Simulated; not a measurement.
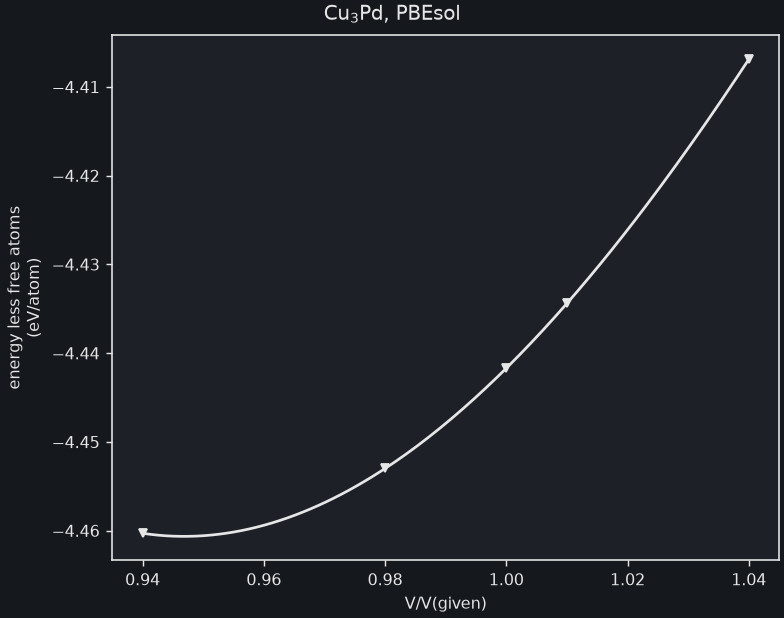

The plot gives the computed energy less free atoms against V/V(given) for Cu₃Pd, space group Pm-3m (No. 221).

Starting cell:
```xyz
4
Lattice="3.7220 0.0000 0.0000 0.0000 3.7220 0.0000 0.0000 0.0000 3.7220" Properties=species:S:1:pos:R:3 pbc="T T T"
Cu    0.0000    1.8610    1.8610
Cu    1.8610    0.0000    1.8610
Cu    1.8610    1.8610    0.0000
Pd    0.0000    0.0000    0.0000
```

Calculation: periodic Kohn-Sham DFT of a crystal at fixed atoms, scaled to the stated factor times the given cell; pressure positive in compression, energy less spherical unpolarised free atoms. Level: PBEsol.

| setting | value |
| --- | --- |
| method | all-electron LAPW |
| relativity | scalar |
| k mesh | 9×9×9 |
| occupations | Fermi–Dirac |
| smearing width | 0.05 eV |
| basis error target | 0.5 (meV/atom) |
| nucleus | Gaussian |

V(given) is 12.89 Å³/atom.

From this curve and the settings, what does the calculation give for the pressure at the same points?

The pressure falls from 1.3 GPa at V/V(given) 0.94 to −13.0 GPa at 1.04, and changes sign near 0.95.

```csv
V/V(given),pressure (GPa)
0.94,1.3
0.98,-5.6
1.00,-8.4
1.01,-9.7
1.04,-13.0
```

Cost: 5 timed runs behind this (inputs of 4 atoms) took 47 to 76 s of wall time each (median 51 s), on one thread of Arm Neoverse V2. Launch command: `dft run input.yaml --threads 1 --pin off --max-ram 4096MiB --backend cpu --events-out ev --progress --plain --runs-dir out`. The hosts were shared, so the times are rough. The program was a development build.
